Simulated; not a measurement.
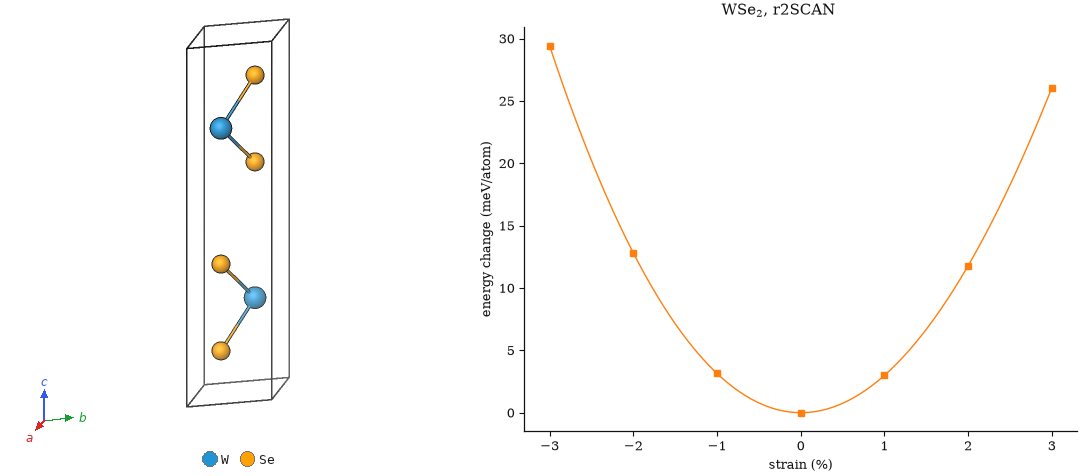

Caption: Energy change against strain for WSe₂, space group P6_3/mmc (No. 194). The cell is drawn beside the plot.

The energy rises on both sides of the starting structure, which is therefore the lowest of these points. The energy change is 29.43 meV/atom at strain −3 % and 26.04 meV/atom at 3 %; the lowest computed point is at strain 0 % (0.00 meV/atom).

Calculation: energy, stress and cell of a relaxed crystal along a series of strains, atoms and what the cell freedom names relaxed within the symmetry; plane waves with PAW datasets, Γ-centred k mesh; energies extrapolated to zero smearing. Level: r2SCAN, no spin polarisation.

wave cutoff 500 eV; k mesh 12×12×2; occupations Gaussian; smearing width 0.02 eV; strain kind biaxial in the ab plane; cell freedom length and tilt of c free.

Structure:
```
CELL_PARAMETERS angstrom
3.31512 0.00000 0.00000
-1.65756 2.87097 0.00000
0.00000 0.00000 13.72892
ATOMIC_POSITIONS crystal
W 0.66667 0.33333 0.75000
W 0.33333 0.66667 0.25000
Se 0.33333 0.66667 0.87105
Se 0.66667 0.33333 0.37105
Se 0.33333 0.66667 0.62895
Se 0.66667 0.33333 0.12895
```

Wall-clock times with 6 atoms in the input: r2SCAN single point, 18 s; r2SCAN cell relaxation (6 runs), 33 s to 1.9 min each. They ran on one thread of Intel Xeon 6975P-C (Granite Rapids). The times give a sense of scale, and aren't a controlled comparison. The hosts were shared, and the program was a development build.
